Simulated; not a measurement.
**SiC: a changed input and its effect**

System: SiC (P1, 8 atoms in the cell).
Method of run A: DFT PBE, scalar-relativistic, plane waves, PAW, no spin polarisation.

The structure derives from a Materials Project entry. Text and figures count atoms from 1; the logs count them from 0 in places.

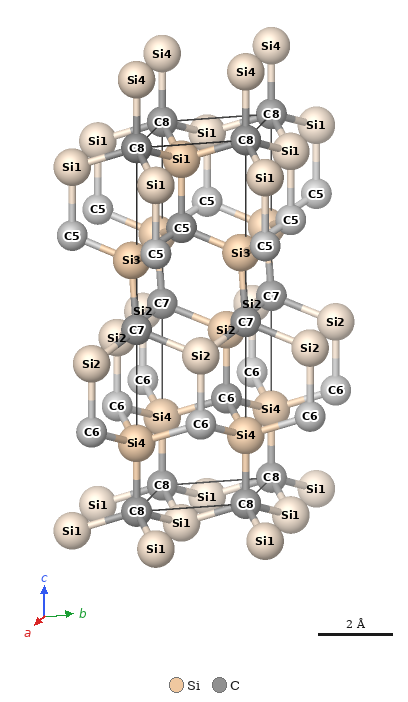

Fig. 1: The input geometry (ball-and-stick view of the cell of the calculation, seen slightly off an axis; neighbours outside the cell are drawn fainter; atoms are numbered from 1 in the order of the input). Near neighbours in the crystal (not all of them lie inside the picture): Si has 4 C at 1.75 to 2.04 Å; C has 4 Si at 1.75 to 2.04 Å.

Input file, run A:
```yaml
crystal:
  lattice:
    - [3.0941201807, 0.0, 0.0]
    - [-1.5470600903, 2.6795866789, 0.0]
    - [0.0, 0.0, 10.1293391985]
  atoms:
    - { symbol: Si, position: [0.6666666667, 0.3333333333, 0.9378441878] }
    - { symbol: Si, position: [0.3333333333, 0.6666666667, 0.4378441878] }
    - { symbol: Si, position: [-0.0581748573, -0.0581748573, 0.6878995565] }
    - { symbol: Si, position: [0.0, 0.0, 0.1878995565] }
    - { symbol: C, position: [0.6666666667, 0.3333333333, 0.7498074459] }
    - { symbol: C, position: [0.3333333333, 0.6666666667, 0.2498074459] }
    - { symbol: C, position: [0.0, 0.0, 0.5004478098] }
    - { symbol: C, position: [0.0, 0.0, 0.0004478098] }
basis:
  ecutwfc: 420
kpoints:
  mp_grid: { grid: [12, 12, 4] }
hamiltonian:
  xc: pbe
scf:
  occupations: { method: gaussian, width: 0.05 }
output:
  forces: true
  stress: true
  eigenvalues: true
```

Launched with:
```bash
dft run input.yaml --threads 2 --pin off --max-ram 5120MiB --backend cpu --events-out ev --progress --plain --runs-dir out
```

Hardware: 2 threads of Intel Xeon (Granite Rapids), 32 GiB of memory available, shared host.

Output, shortened to warnings, some set-up lines, iterations and results (run A):
```
Basis set: ecut = 420 eV, 1629 PW (Γ), exchange–correlation on 48×48×144 points (8 copies of the dense FFT grid, shifted against one another)
Symmetry: 1 space group operations
k-points: 292 of 576 (time reversal used)
Initial density: superposition of atomic densities (neutral atoms: chi_scale 0, normalization atom), corrected by the library's trained network
[...]
SCF iter   1: F=—  HF=-3548.328747 eV  |F-HF|=—  |Δ(HF+E_count)|=         —  Δρ=2.83e-3  dr2=7.10e-3  ethr=1.77e-3  ⟨swp⟩=6.3  Hψ=39794  notcnv=0  defer=30
SCF iter   2: F=—  HF=-3548.328524 eV  |F-HF|=—  |Δ(HF+E_count)|=   2.23e-4  Δρ=8.07e-4  dr2=2.95e-4  ethr=2.22e-5  ⟨swp⟩=2.3  Hψ=13422  notcnv=0  defer=233
SCF iter   3: F=—  HF=-3548.328755 eV  |F-HF|=—  |Δ(HF+E_count)|=   2.32e-4  Δρ=3.17e-4  dr2=3.76e-5  ethr=9.22e-7  ⟨swp⟩=2.2  Hψ=10973  notcnv=0  defer=39
SCF iter   4: F=—  HF=-3548.328720 eV  |F-HF|=—  |Δ(HF+E_count)|=   3.50e-5  Δρ=3.93e-5  dr2=1.49e-6  ethr=1.17e-7  ⟨swp⟩=2.1  Hψ=10474  notcnv=0  defer=39
SCF iter   5: F=—  HF=-3548.328721 eV  |F-HF|=—  |Δ(HF+E_count)|=   8.10e-7  Δρ=1.43e-5  dr2=2.98e-7  ethr=4.65e-9  ⟨swp⟩=2.0  Hψ=9664  notcnv=0  defer=39
SCF iter   6: F=-3548.328721 eV  HF=-3548.328721 eV  |F-HF|=9.47e-9  |Δ(HF+E_count)|=   5.14e-8  Δρ=4.51e-6  dr2=1.36e-8  ethr=3.13e-10  ⟨swp⟩=9.2  Hψ=29815  notcnv=0
SCF 1 converged in 6 iterations: F = -3548.328721 eV  dr2 = 1.36e-8
SCF converged after 6 iterations
Free energy (F): -3548.328721 eV
Harris-Foulkes:  -3548.328721 eV  (|F-HF|=9.47e-9)
Internal energy: -3548.328721 eV  (E = F + TS)
E sigma→0 (E₀):  -3548.328721 eV
Fermi energy:    10.616724 eV
--- Per-component energies (eV) ---
  E_band       = 109.971995
  E_kinetic    = 540.226608
  E_local      = -424.205423  (includes V_loc(G=0)·N_el)
  E_nonlocal   = 206.922840
  E_hartree    = 129.968278
  E_xc         = -421.123273
  E_vxc        = -436.310433  (∫ρ·V_xc dr)
  E_paw        = -2448.111884  (= ΣΔE_a)
  E_vpaw       = -36.598014  (= ΣTr[D̂ρ^β])
  E_aug_tail   = 0.000050  (compensation charges beyond the density's cutoff)
  E_ewald      = -1132.005917
  E_smearing   = -0.000000  (= −TS)
  E_closure    = -0.000000  (closes the sum)
  Σ components = -3548.328721   (vs F -3548.328721, Δ=0.00e0)
--- Forces (eV/Å), atoms counted from 1 ---
  atom   1  Si    -0.02916637    -0.04281948    -0.02396590
  atom   2  Si    -0.04275258    -0.04291987    -0.01434820
  atom   3  Si     1.05023931     3.51644533    -0.56974844
  atom   4  Si    -0.00695504    -0.00846300     0.00155299
  atom   5  C     -0.77334285    -3.05792086     0.53962847
  atom   6  C     -0.01745285    -0.03271366    -0.00355338
  atom   7  C     -0.17787732    -0.33307651     0.07567962
  atom   8  C     -0.00269634     0.00146909    -0.00525560
  max |Σ_I F_I| component: 1.04e-5 eV/Å
--- Stress (GPa, compression-positive) ---
       -1.094541      -0.789208      -0.103549
       -0.789208       3.724407      -2.144629
       -0.103548      -2.144629       0.324536
  P = ⅓ Tr σ = 0.9848 GPa (9.848 kbar)
```

For run B the input was changed thus:
```diff
-  mp_grid: { grid: [12, 12, 4] }
+  mp_grid: { grid: [4, 4, 1] }
+  initial_density: { chi_scale: 0.0 }
```

Predict how the results change.

The free energy of run B is 36.0 meV per atom higher, which comes mainly from the change of mesh; a solver setting shouldn't move a converged energy. The pressure goes from 0.98 to 1.19 GPa. The largest force goes from 3.714 to 3.754 eV/Å. The SCF takes 9 iterations against 6. The irreducible k-points go from 292 to 10. The two runs start from different initial densities, which also moves the count.

Output, shortened to warnings, some set-up lines, iterations and results (run B):
```
Basis set: ecut = 420 eV, 1629 PW (Γ), exchange–correlation on 48×48×144 points (8 copies of the dense FFT grid, shifted against one another)
Symmetry: 1 space group operations
k-points: 10 of 16 (time reversal used)
Initial density: superposition of atomic densities (chi_scale 0, normalization cell)
[...]
SCF iter   1: F=—  HF=-3555.278764 eV  |F-HF|=—  |Δ(HF+E_count)|=         —  Δρ=1.52e-1  dr2=2.39e1  ethr=3.10e-3  ⟨swp⟩=6.2  Hψ=1302  notcnv=0  defer=2
SCF iter   2: F=—  HF=-3548.131125 eV  |F-HF|=—  |Δ(HF+E_count)|=    7.15e0  Δρ=3.54e-2  dr2=7.57e-1  ethr=3.10e-3  ⟨swp⟩=3.8  Hψ=624  notcnv=0  defer=28
SCF iter   3: F=—  HF=-3548.038186 eV  |F-HF|=—  |Δ(HF+E_count)|=   9.29e-2  Δρ=1.34e-2  dr2=7.85e-2  ethr=2.37e-3  ⟨swp⟩=1.7  Hψ=342  notcnv=0  defer=28
SCF iter   4: F=—  HF=-3548.042391 eV  |F-HF|=—  |Δ(HF+E_count)|=   4.21e-3  Δρ=1.77e-3  dr2=6.75e-3  ethr=2.45e-4  ⟨swp⟩=3.0  Hψ=382  notcnv=0  defer=28
SCF iter   5: F=—  HF=-3548.040807 eV  |F-HF|=—  |Δ(HF+E_count)|=   1.58e-3  Δρ=4.83e-4  dr2=1.73e-4  ethr=2.11e-5  ⟨swp⟩=2.0  Hψ=323  notcnv=0  defer=8
SCF iter   6: F=—  HF=-3548.040841 eV  |F-HF|=—  |Δ(HF+E_count)|=   3.32e-5  Δρ=1.60e-4  dr2=1.38e-5  ethr=5.42e-7  ⟨swp⟩=2.0  Hψ=336  notcnv=0  defer=8
SCF iter   7: F=—  HF=-3548.040749 eV  |F-HF|=—  |Δ(HF+E_count)|=   9.21e-5  Δρ=3.70e-5  dr2=9.28e-7  ethr=4.31e-8  ⟨swp⟩=2.1  Hψ=341  notcnv=0  defer=8
SCF iter   8: F=—  HF=-3548.040749 eV  |F-HF|=—  |Δ(HF+E_count)|=   1.40e-7  Δρ=9.20e-6  dr2=1.06e-7  ethr=3.13e-10  ⟨swp⟩=11.4  Hψ=1266  notcnv=0
SCF iter   9: F=-3548.040749 eV  HF=-3548.040749 eV  |F-HF|=2.17e-9  |Δ(HF+E_count)|=   1.24e-8  Δρ=2.45e-6  dr2=6.46e-9  ethr=3.13e-10  ⟨swp⟩=4.3  Hψ=725  notcnv=0
SCF 1 converged in 9 iterations: F = -3548.040749 eV  dr2 = 6.46e-9
SCF converged after 9 iterations
Free energy (F): -3548.040749 eV
Harris-Foulkes:  -3548.040749 eV  (|F-HF|=2.17e-9)
Internal energy: -3548.040749 eV  (E = F + TS)
E sigma→0 (E₀):  -3548.040749 eV
Fermi energy:    10.635882 eV
--- Per-component energies (eV) ---
  E_band       = 110.986545
  E_kinetic    = 541.572708
  E_local      = -425.503531  (includes V_loc(G=0)·N_el)
  E_nonlocal   = 206.582271
  E_hartree    = 130.757062
  E_xc         = -421.138659
  E_vxc        = -436.344783  (∫ρ·V_xc dr)
  E_paw        = -2448.304733  (= ΣΔE_a)
  E_vpaw       = -36.832868  (= ΣTr[D̂ρ^β])
  E_aug_tail   = 0.000050  (compensation charges beyond the density's cutoff)
  E_ewald      = -1132.005917
  E_smearing   = -0.000000  (= −TS)
  E_closure    = -0.000000  (closes the sum)
  Σ components = -3548.040749   (vs F -3548.040749, Δ=0.00e0)
--- Forces (eV/Å), atoms counted from 1 ---
  atom   1  Si    -0.02736357    -0.03907218     0.06120047
  atom   2  Si    -0.04146400    -0.04000246     0.07215680
  atom   3  Si     1.07242989     3.54400240    -0.61739291
  atom   4  Si    -0.01172109    -0.01861014    -0.05227214
  atom   5  C     -0.78609046    -3.06986535     0.47145323
  atom   6  C     -0.00775797    -0.01313269    -0.06969853
  atom   7  C     -0.18894889    -0.35405339     0.10609293
  atom   8  C     -0.00908409    -0.00927413     0.02848707
  max |Σ_I F_I| component: 2.69e-5 eV/Å
--- Stress (GPa, compression-positive) ---
       -0.402507      -0.753966      -0.095470
       -0.753966       4.352709      -2.107068
       -0.095469      -2.107069      -0.388288
  P = ⅓ Tr σ = 1.1873 GPa (11.873 kbar)
```

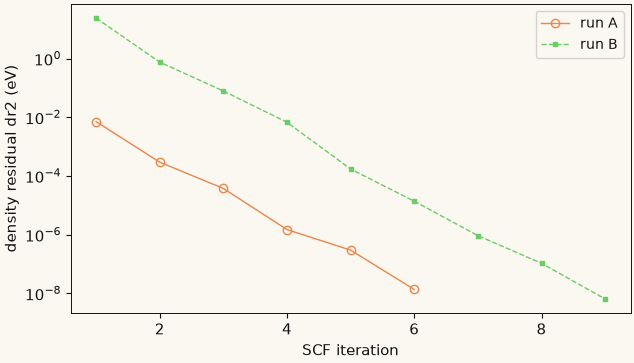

Fig. 2: Convergence of the two runs: density residual dr2 against the SCF iteration. Run A takes 6 iterations in all, and run B takes 9.

The two runs side by side:

```tsv
quantity	run A	run B
outcome	converged	converged
free energy per atom (eV)	−443.5411	−443.5051
gap on the mesh (eV)	1.83	1.81
pressure (GPa)	0.98	1.19
largest force (eV/Å)	3.714	3.754
SCF iterations	6	9
irreducible k-points	292	10
plane waves at Γ	1629	1629
wall time (shared host)	11 s	0.78 s
```

For run B: These settings are looser than, or depart from, a standard set-up, so the numbers are not reference values for this system.
